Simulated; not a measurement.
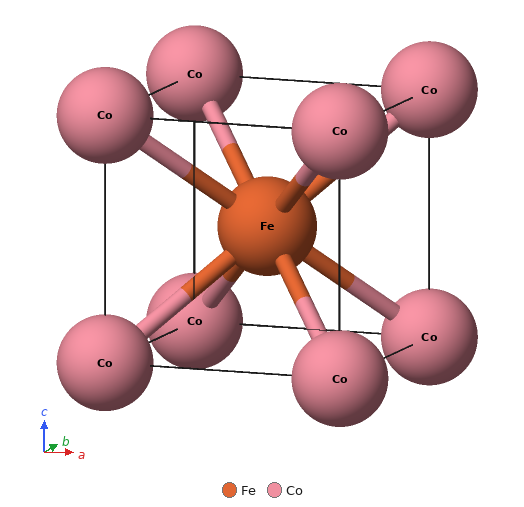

Structure drawing (ball-and-stick), viewed slightly off an axis. The simulation cell is drawn as a box.

```xyz
2
Lattice="2.8447 0.0000 0.0000 0.0000 2.8447 0.0000 0.0000 0.0000 2.8447" Properties=species:S:1:pos:R:3 pbc="T T T"
Fe    1.4224    1.4224    1.4224
Co    2.8447    0.0000    2.8447
```

The calculation used DFT PBE, scalar-relativistic, plane waves, PAW, with plane-wave cutoff 420 eV, k-point mesh 20×20×20, Gaussian smearing of 0.1 eV, collinear spins. The state is ferromagnetic.

**Predict the Bader charges.**

Fe +0.20 e; Co -0.20 e. Little charge moves, as in a metallic or covalent solid.

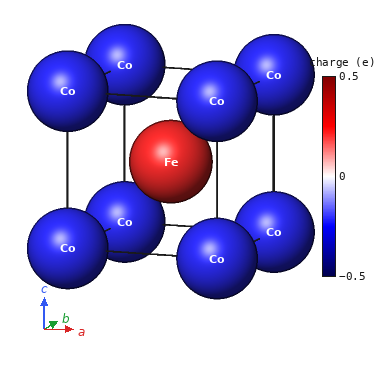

The atoms coloured by those charges.

Origin of the cell: a structure as deposited in the Crystallography Open Database. Earlier steps of the study, as a rule a relaxation of our own, may have changed the cell and positions, so they can lie some per cent off the listed ones. The program was used for an electronic-structure calculation on it.

The run behind this (2 atoms in its input, 2 SCF iterations) needed 2.4 min of wall time on one thread of Intel Xeon at 2.5 GHz (Skylake/Cascade Lake), with a peak memory of 0.53 GiB. The host was shared with other jobs. The program was a development build.
